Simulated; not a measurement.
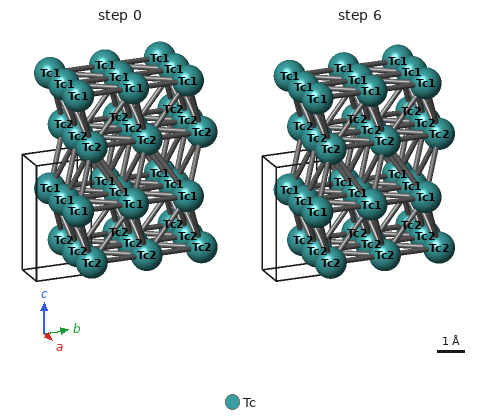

The structure of solid Tc (set up in P6_3/mmc) before (left) and after (right) a relaxation, at one scale.

Style: ball-and-stick. Shown: the cell of the calculation, repeated 3 × 3 × 2 with one cell outlined, slightly off an axis.

The run lets cell and atoms move.

Level of theory: Kohn-Sham DFT of a periodic cell, PBEsol with D3(BJ), built-in PAW.

The input:
```yaml
crystal:
  lattice:
    - [2.74, 0.0, 0.0]
    - [-1.37, 2.3729096064, 0.0]
    - [0.0, 0.0, 4.398]
  atoms:
    - { symbol: Tc, position: [0.6666666667, 0.3333333333, 0.75] }
    - { symbol: Tc, position: [0.3333333333, 0.6666666667, 0.25] }
hamiltonian:
  xc: pbesol
  pseudopotentials: { kind: paw }
  dispersion: d3bj
kpoints:
  mp_grid: { grid: [11, 11, 6] }
scf:
  occupations: { method: fermi_dirac, width: 0.05 }
output:
  forces: true
  stress: true
  eigenvalues: true
  write_density: true
  write_potential: true
  elf: true
  volumetric_format: npy
relax:
  f_tol: 0.01
  max_steps: 40
  cell: { stress_tol: 0.05 }
```

Run as
```bash
dft run input.yaml --threads 2 --pin off --max-ram 5632MiB --backend cpu --events-out ev --progress --plain --runs-dir out
```

### Summarise the run.

No atom moves by more than 0.005 Å relative to the cell. Cell: a = b 2.740 → 2.701 Å (−1.4 %), c 4.398 → 4.334 Å (−1.4 %). Volume −4.2 %. Near-neighbour distances that change, for instance: Tc1–Tc1 2.740 → 2.701 Å, Tc1–Tc2 2.709 → 2.670 Å. The space group stays P6_3/mmc (No. 194). The energy falls by 26.5 meV per atom in 3 accepted moves (6 points after the start). All forces vanish by symmetry, so only the cell relaxes. Pressure: −13.53 GPa at the start and 0.00 GPa at the end. The line search rejected the trial step at point 1 of the run, counted from 0. The SCF was repeated twice at an unchanged geometry on a basis and grid sized afresh for the cell, which shifted the energy by less than 0.05 meV per atom at most. At step 1 the optimiser overshot: the energy rose above the start, and later steps came back.

Time and hardware: the PBEsol+D3(BJ) cell relaxation behind this (2 atoms in its input) took 11 s on 2 threads of Arm Neoverse V1, with a peak memory of 0.32 GiB. The host was shared, and the program was a development build.
